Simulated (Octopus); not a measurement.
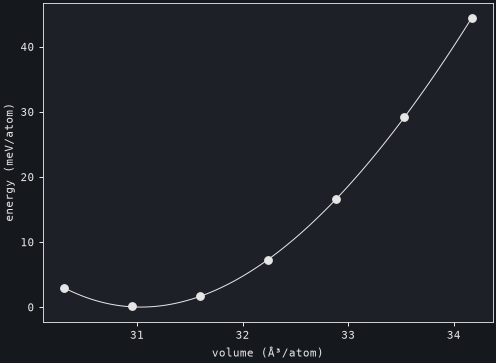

The figure shows the energy against volume.

Method: DFT on a real-space grid with pseudopotentials, no spin polarisation; energies at scaled volumes of the given cell, shape and fractions fixed, counted from the fit's minimum, third-order Birch-Murnaghan fit (Octopus 16.4). Level: PBEsol.

Question: For which of these solids was it computed?
A. Al₂Au, Fm-3m (No. 225)
B. BP, P6_3mc (No. 186)
C. SrBi₃, Pm-3m (No. 221)

Answer: C, SrBi₃: energy from 0.10 meV/atom to 44.47 meV/atom, V0 31.04 Å³/atom, B0 53.5 GPa. The others give: Al₂Au, energy from 0.12 meV/atom to 25.91 meV/atom, V0 17.98 Å³/atom, B0 120 GPa; BP, energy from 0.41 meV/atom to 25.88 meV/atom, V0 11.55 Å³/atom, B0 169 GPa.

For Al₂Au, limits of the calculation: spin-orbit coupling left out, heavy elements.

For BP, limits of the calculation: shape and atomic fractions are frozen while scaling, which makes layered, chain and framework solids too stiff.

For SrBi₃, limits of the calculation: spin-orbit coupling left out, heavy elements.

Time and hardware: 24 timed runs behind this (PBEsol equation of state; inputs of 3 to 4 atoms) took 4.1 to 54 min of wall time each (median 6.6 min), on one thread of various Arm Neoverse and Intel Xeon processors. The hosts were shared with other jobs.
